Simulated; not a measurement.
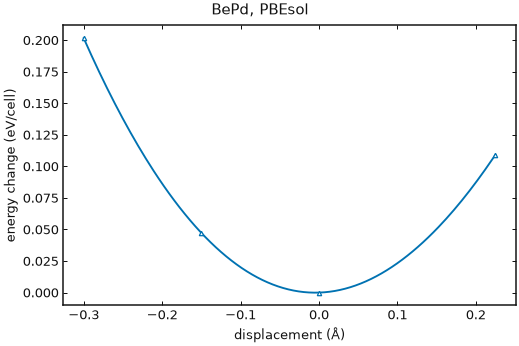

The plot gives the computed energy change against displacement for BePd, space group Pm-3m (No. 221).

The given structure:
```
CELL_PARAMETERS angstrom
2.81300 0.00000 0.00000
0.00000 2.81300 0.00000
0.00000 0.00000 2.81300
ATOMIC_POSITIONS crystal
Be 0.00000 0.00000 0.00000
Pd 0.50000 0.50000 0.50000
```

Computed with an electronic-structure code: all atoms of one element of a crystal moved along a line, all else fixed, by plane-wave density functional theory with PAW datasets, free energies less that of the undisturbed cell, pressure positive in compression; scalar-relativistic. Level: PBEsol, no spin polarisation.

```json
{"setting": "wave cutoff", "value": "420 eV"}
{"setting": "k mesh", "value": "16×16×16"}
{"setting": "occupations", "value": "Gaussian"}
{"setting": "smearing width", "value": "0.15 eV"}
{"setting": "k shift", "value": "(0, 0, 0) (mesh steps)"}
{"setting": "start", "value": "as given"}
{"setting": "moved element", "value": "Pd"}
{"setting": "direction", "value": "(0.7071, 0.7071, 0) (Cartesian unit vector)"}
```

From this curve and the settings, what does the calculation give for the force along the direction (sum over moved atoms) and pressure at the same points?

The force along the direction (sum over moved atoms) falls from 1.45 eV/Å at displacement −0.300 Å to −1.02 eV/Å at 0.225 Å, and changes sign near 0.00 Å. The pressure goes from 2.159 GPa at displacement −0.300 Å to −0.124 GPa at 0.225 Å, not monotonically, with a low of −2.974 GPa at 0.000 Å, and changes sign near −0.22 Å.

```
displacement (Å)  force along the direction (sum over moved atoms) (eV/Å)  pressure (GPa)
          -0.300                                                     1.45           2.159
          -0.150                                                     0.64          -1.720
           0.000                                                     0.00          -2.974
           0.225                                                    -1.02          -0.124
```

Keep in mind: reference crystal is not relaxed.

Timing: 4 of the runs behind this (PBEsol single point; inputs of 2 atoms) took 2.8 to 8.2 s of wall time each, on one thread of Arm Neoverse V2 (where recorded). Some hosts were shared, and the program was a development build.
